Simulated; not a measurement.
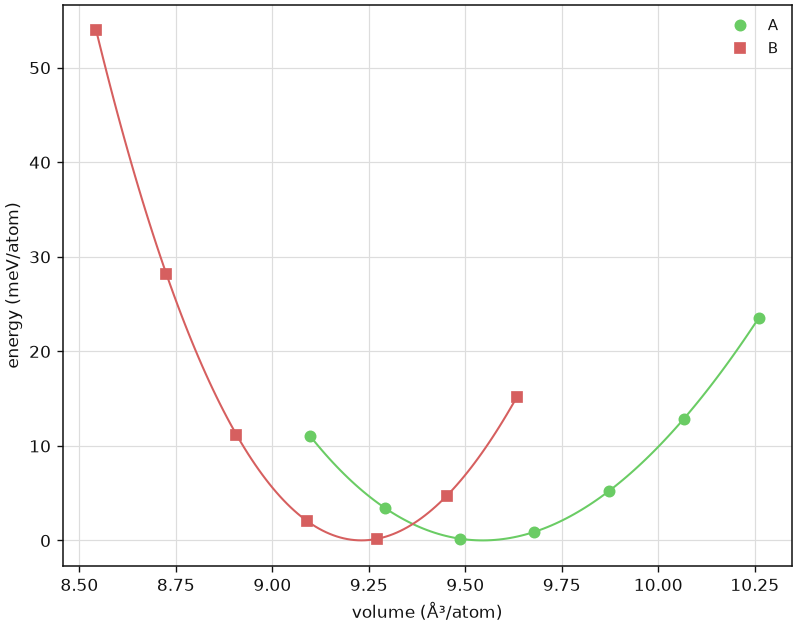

The figure compares two calculations of the energy against volume, each curve from its own zero. The first is for NbB₂, space group P6/mmm (No. 191).

The cell holds 3 atoms.

Method: all-electron LAPW DFT, no spin polarisation; energies at scaled volumes of the given cell, shape and fractions fixed, counted from the fit's minimum, third-order Birch-Murnaghan fit. Level: r2SCAN.

```json
{"setting": "k mesh", "value": "10×10×8"}
{"setting": "occupations", "value": "Fermi–Dirac"}
{"setting": "smearing width", "value": "0.05 eV"}
{"setting": "potentials", "value": "all electron LAPW, scalar relativistic"}
{"setting": "program settings", "value": "basis error eV/atom 0.002"}
```

In the second, Nb is replaced by Mg on all its sites, which gives MgB₂ in the same structure.

Which of A and B is the second calculation, and what did the change do?

A. The equilibrium volume rises from 9.23 to 9.54 Å³/atom (+3.4 %) and the bulk modulus falls from 297 to 157 GPa (−47 %).

For both, limits of the calculation: shape and atomic fractions are frozen while scaling, which makes layered, chain and framework solids too stiff.

V0 and the bulk modulus come from third-order Birch–Murnaghan fits.

Of two timed runs behind this (r2SCAN equation of state; inputs of 3 atoms), the shorter needed 47 s of wall time and the longer 52 s, on 2 threads of AMD EPYC 7R43 (Zen 3) or Arm Neoverse V2. The hosts were shared with other jobs. The program was a development build.
